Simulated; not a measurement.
## Electronic structure of Rb3Sb in real space

The calculation's input:

```
crystal:
  lattice:
    - [6.2916144445, 0.0, 0.0]
    - [-3.1458072223, 5.4486979398, 0.0]
    - [0.0, 0.0, 11.1376680912]
  atoms:
    - { symbol: Rb, position: [0.0, 0.0, 0.25] }
    - { symbol: Rb, position: [0.0, 0.0, 0.75] }
    - { symbol: Rb, position: [0.3333333333, 0.6666666667, 0.580885308] }
    - { symbol: Rb, position: [0.6666666667, 0.3333333333, 0.080885308] }
    - { symbol: Rb, position: [0.6666666667, 0.3333333333, 0.419114692] }
    - { symbol: Rb, position: [0.3333333333, 0.6666666667, 0.919114692] }
    - { symbol: Sb, position: [0.3333333333, 0.6666666667, 0.25] }
    - { symbol: Sb, position: [0.6666666667, 0.3333333333, 0.75] }
basis:
  ecutwfc: 420
kpoints:
  mp_grid: { grid: [6, 6, 4] }
hamiltonian:
  xc: pbe
scf:
  occupations: { method: gaussian, width: 0.01 }
output:
  forces: true
  stress: true
  eigenvalues: true
  write_density: true
  write_potential: true
  elf: true
  volumetric_format: npy
relax:
  adjacent_minimum: "off"
  f_tol: 0.01
  max_steps: 30
  cell: { stress_tol: 0.1, fix: [volume] }
```

Launched as:

```sh
dft run input.yaml --threads 2 --pin off --max-ram 5120MiB --backend cpu --events-out ev --progress --plain --runs-dir out
```

Below, planes, directions and counts refer to the conventional cell (a = 6.30 Å, b = 6.30 Å, c = 11.12 Å, α = 90.00°, β = 90.00°, γ = 120.00°).

The fields are those of the relaxed geometry.

Space group P6₃/mmc; a structure from a database of computed crystals, not necessarily the ambient phase; changed on purpose from its base cell (volume × 0.94, shape and atoms relaxed).

Computed with DFT PBE, scalar-relativistic, plane waves, PAW.

Core electrons are frozen (PAW), and the valence fields are smoothed inside the atomic spheres.

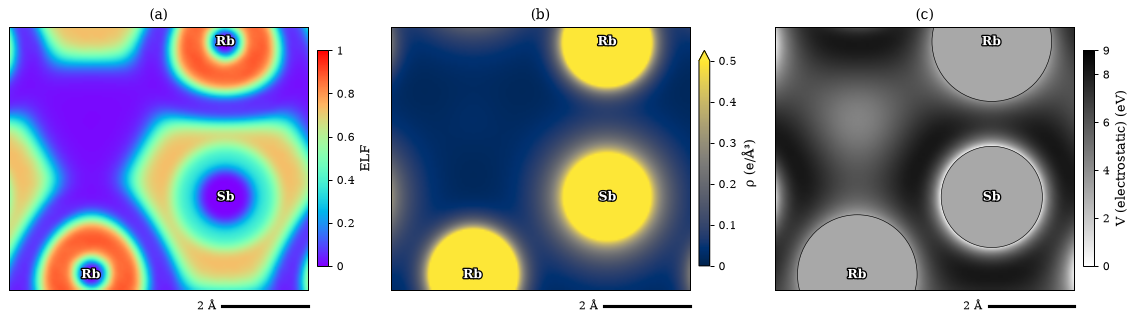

Figure 1. (a) electron localisation function; (b) valence pseudo-density; (c) electrostatic potential (local pseudopotential plus Hartree) felt by an electron on the (001) plane of the conventional cell. Grey discs cover the atomic cores in the potential map.

What does the map show?

The plane passes through Rb and Sb nuclei. Rb–Sb (3.63 Å): ρ at the midpoint is about 0.09 e/Å³, with its minimum of 0.08 e/Å³ about 1.6 Å from Rb; the ELF peaks at about 0.65 in the valence shell of Sb, 1.4 Å from its nucleus, and drops to about 0.05 between the two atoms (no shared electron pair shows on this line). Between the atoms the lowest density in this plane is 0.02 e/Å³. The features right at Rb lie inside the PAW spheres, where the map follows smoothed inner orbitals and isn't to be read closely. Outside the cores the potential energy rises away from the atoms and is highest about 1.9 Å from the nearest atoms; its zero is arbitrary.

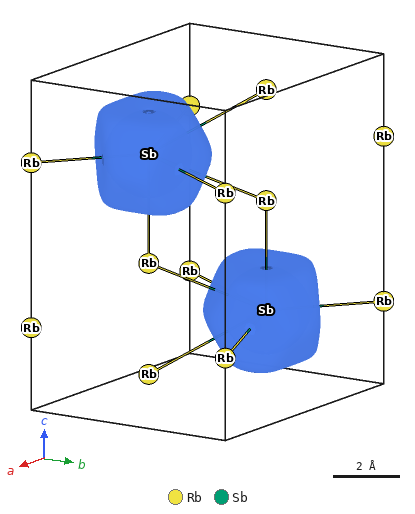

Figure 2. Isosurface of the ELF at 0.65 (blue), seen at an oblique angle. Core shells and regions of very low density are left out. Sticks mark near contacts.

Describe the localisation domains.

The ELF exceeds this value in two regions wrapped around Sb (the valence shell of each), counted in one cell of 8 atoms. Regions shared between cells count once. Profiles from the grid: Rb–Sb (3.69 Å): the ELF peaks at about 0.65 in the valence shell of Sb, 1.4 Å from its nucleus, and drops to about 0.05 between the two atoms (no localised pair shows between them).

The PBE fixed-volume relaxation behind this (8 atoms in its input) took 56 s (wall time) on 2 threads of Arm Neoverse V1, with a peak memory of 0.79 GiB. The host was shared, so the time is rough. The program was a development build.
